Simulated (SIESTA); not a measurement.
## A series of single points on RuP$_{2}$

System: RuP$_{2}$ (Pnnm, 6 atoms in the cell).
Method: Kohn-Sham DFT of a periodic cell, PBEsol, PseudoDojo 0.4 standard, converted to PSML, no spin polarisation (SIESTA 5.4.2).

The 7 runs differ only in the geometry, by an even scaling of the cell at fixed fractional positions. The structure derives from an entry of the Crystallography Open Database.

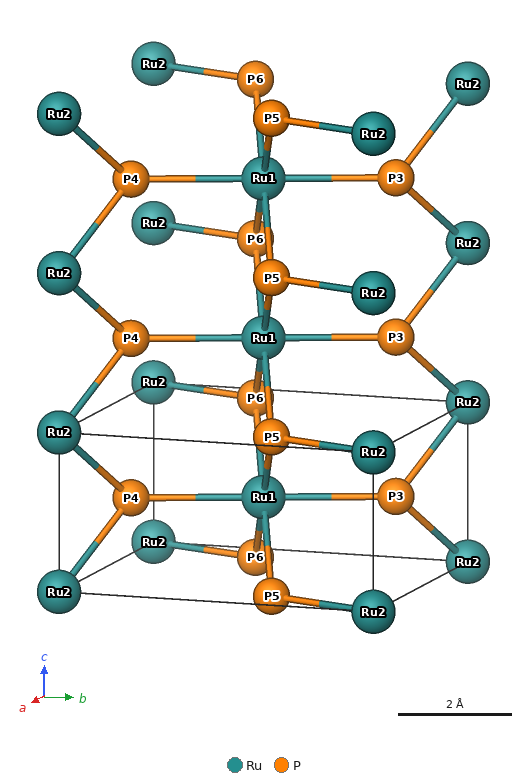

Figure 1. The structure of run 4 (ball-and-stick view of the cell of the calculation, repeated 1 × 1 × 3, seen slightly off an axis; atoms are numbered from 1 in the order of the input). An atom can appear more than once, as a periodic image.

**Input of run 4**
```
SystemName                      P2Ru
SystemLabel                     P2Ru
NumberOfSpecies                 2
NumberOfAtoms                   6
%block ChemicalSpeciesLabel
  1  44 Ru
  2  15 P
%endblock ChemicalSpeciesLabel

LatticeConstant                 1.0 Ang
%block LatticeVectors
     5.1169000000     0.0000000000     0.0000000000
     0.0000000000     5.8915000000     0.0000000000
     0.0000000000     0.0000000000     2.8709000000
%endblock LatticeVectors
AtomicCoordinatesFormat         Fractional
%block AtomicCoordinatesAndAtomicSpecies
     0.5000000000     0.5000000000     0.5000000000  1  Ru
     0.0000000000     0.0000000000     0.0000000000  1  Ru
     0.3383000000     0.8727000000     0.5000000000  2  P
     0.6617000000     0.1273000000     0.5000000000  2  P
     0.8383000000     0.6273000000     0.0000000000  2  P
     0.1617000000     0.3727000000     0.0000000000  2  P
%endblock AtomicCoordinatesAndAtomicSpecies

%block kgrid.MonkhorstPack
    5   0   0  0.0
    0   5   0  0.0
    0   0   9  0.0
%endblock kgrid.MonkhorstPack
XC.Functional                   GGA
XC.Authors                      PBEsol
PAO.BasisSize                   DZP
PAO.EnergyShift                 0.003 Ry
Mesh.Cutoff                     800 Ry
OccupationFunction              FD
ElectronicTemperature           0.05 eV
MaxSCFIterations                120
SCF.MustConverge                false
SCF.Mixer.Method                Pulay
SCF.Mixer.Weight                0.25
SCF.Mixer.History               8
SCF.DM.Tolerance                5.0e-05
SCF.H.Tolerance                 1.0e-03 eV
WriteForces                     true
Charge.Mulliken                 end
Charge.Hirshfeld                end
Charge.Voronoi                  end
SaveRho                         true
SaveElectrostaticPotential      true
%block PAO.Basis
  Ru 5
  n=4 0 2
    3.003 0.000
  n=5 0 2
    8.548 0.000
  n=4 1 2
    3.442 0.000
  n=5 1 1
    8.548
  n=4 2 2
    5.925 0.000
%endblock PAO.Basis
```

Command:
```bash
siesta P2Ru.fdf > P2Ru.out 2>&1
```

Run 2 has the same physical settings and fractional positions; its lattice vectors (Å) are:
```
   5.047744    0.000000    0.000000
   0.000000    5.811875    0.000000
   0.000000    0.000000    2.832099
```

**Results, with one run withheld**

| run | volume per atom (Å³) | free energy per atom, from the lowest run given (meV) | pressure (GPa) | gap on the mesh (eV) |
| --- | --- | --- | --- | --- |
| 1 | 13.559 | 44.74 | 16.26 | 0.64 |
| 2 | 13.847 | ? | ? | ? |
| 3 | 14.136 | 6.04 | 5.66 | 0.65 |
| 4 | 14.424 | 0.00 | 1.14 | 0.64 |
| 5 | 14.713 | 1.66 | −2.90 | 0.63 |
| 6 | 15.001 | 10.15 | −6.47 | 0.62 |
| 7 | 15.290 | 24.79 | −9.71 | 0.61 |

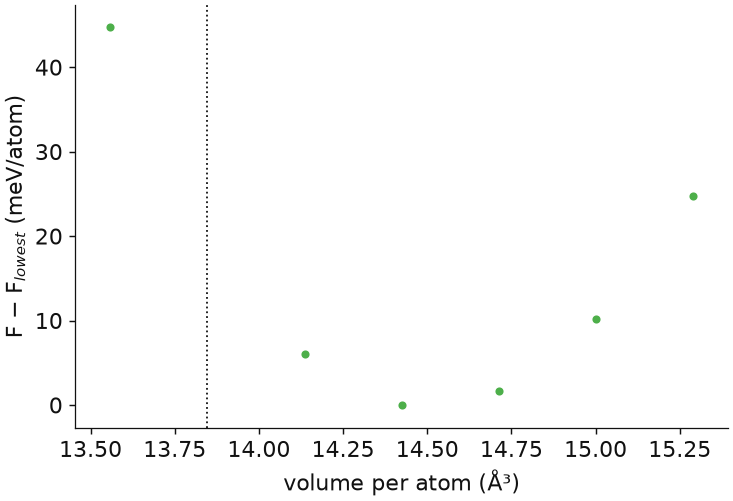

Figure 2. Free energy per atom of the runs given; the dotted line marks run 2.

Fit the runs given and predict run 2.

A cubic polynomial in V^(−2/3) (the Birch–Murnaghan form), fitted to the 6 runs given, misses them by at most 0.02 meV per atom. With x = V^(−2/3) − 0.16816 Å⁻², it reads F = −0.26092 + 12.514 x + 7.4641e+05 x² + 1.2761e+06 x³ (meV per atom). At run 2 it gives 20.63 meV per atom, and the run itself gives 20.62. The slope of the fit gives a pressure −dF/dV of 10.66 GPa there, and the run prints 10.65 GPa. The fit has its minimum at 14.503 Å³ per atom, where V d²F/dV² gives 207 GPa. Cell shape and fractional positions are held, so this is the stiffness under even scaling; the relaxed bulk modulus wasn't computed. The gap on the mesh lies between 0.61 eV (run 7) and 0.65 eV (run 3); run 2 has 0.65 eV. These are gaps of this functional on this mesh, which can miss the band edges; they aren't the measured gap.

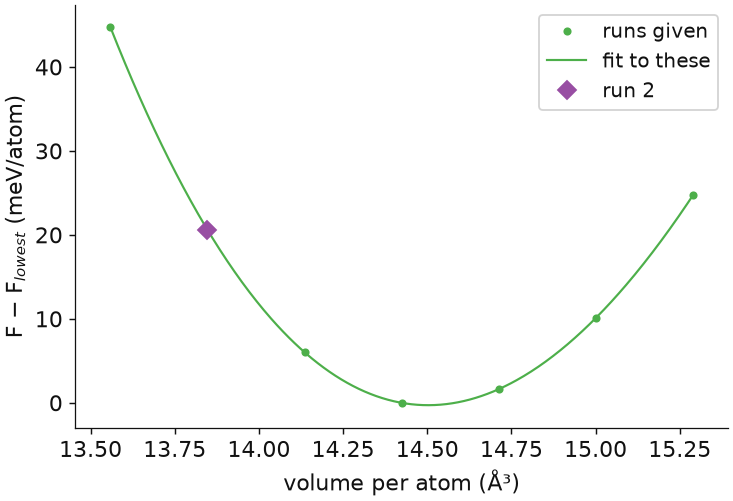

Figure 3. The fit and the withheld run.

**Some lines of the output (run 2)**
```
[...]
outcell: Cell volume (Ang**3)        :     83.0849
stepf: Fermi-Dirac step function
siesta: Etot    =     -6242.642502
siesta: FreeEng =     -6242.642910
        iscf     Eharris(eV)        E_KS(eV)     FreeEng(eV)     dDmax    Ef(eV) dHmax(eV)
siesta: E_KS(eV) =            -6253.9013
siesta: E_KS - E_eggbox =     -6253.9013
siesta: Etot    =     -6253.901318
siesta: FreeEng =     -6253.901383
siesta:         Fermi =      -5.458820
siesta: Cell volume =         83.084902 Ang**3
    Orbital volume contribution        =           5.918497 eV
```

Notes: Points of doubt noted for this run: mulliken charges of long orbitals. With a small basis of atomic orbitals these values can differ much from converged plane-wave results.

Timing: 7 timed runs behind this (PBEsol single point; inputs of 6 atoms) took 94 s to 1.8 min of wall time each (median 1.7 min), on one thread of AMD EPYC 9R45 (Zen 5). The hosts were shared, so the times are rough.
